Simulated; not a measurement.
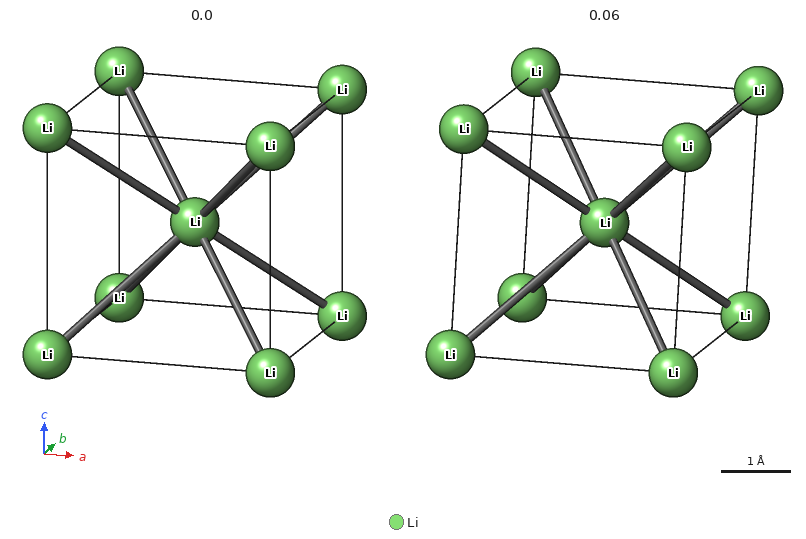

A crystal of Li (set up in Im-3m), under shear of c along a (cell held, atoms fixed by symmetry), with energies (extrapolated to zero smearing) counted from the relaxed crystal, which is the row at zero. The picture shows the first and the last member. A ball-and-stick model of the cell of the calculation, seen slightly off an axis.

Computed with an electronic-structure code: DFT PBE, scalar-relativistic, plane waves, PAW. Set-up: plane-wave cutoff 420 eV; k-point mesh 16 × 16 × 16; occupations gaussian; smearing width 0.1 eV; no spin polarisation.

| strain | energy (meV/atom) | a (Å) | c (Å) |
| --- | --- | --- | --- |
| 0.0 | 0.00 | 3.432 | 3.432 |
| 0.01 | 0.06 | 3.432 | 3.433 |
| 0.02 | 0.25 | 3.432 | 3.433 |
| 0.03 | 0.56 | 3.432 | 3.434 |
| 0.04 | ? | ? | ? |
| 0.06 | 2.36 | 3.432 | 3.439 |

**One row is withheld. What does the calculation give there?**

A parabola through three neighbouring rows (0.02, 0.03, 0.06) gives, with Lagrange weights, (−0.5000)(0.25) + (1.3333)(0.56) + (0.1667)(2.36) = 1.02 meV/atom. The calculation gives 1.01 meV/atom (a = 3.432 Å, c = 3.435 Å). The estimate is 0.01 meV/atom too high. From the first member to the last: Li–Li 2.973 → 3.033 Å, Li–Li 2.973 → 2.914 Å.

The whole series:

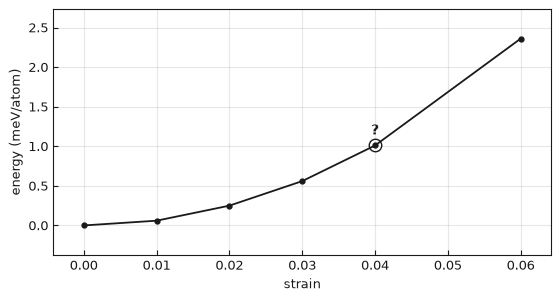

Whether another phase lies lower wasn't checked.

Time and hardware: 6 of the runs behind this (PBE single point; inputs of 2 atoms) took 4.5 to 18 s of wall time each (median 18 s), on one thread of Arm Neoverse V1. Launch command: `dft run input.yaml --threads 1 --pin off --max-ram 2560MiB --backend cpu --events-out ev --progress --plain --runs-dir out`. The hosts were shared, so the times are rough. The program was a development build.
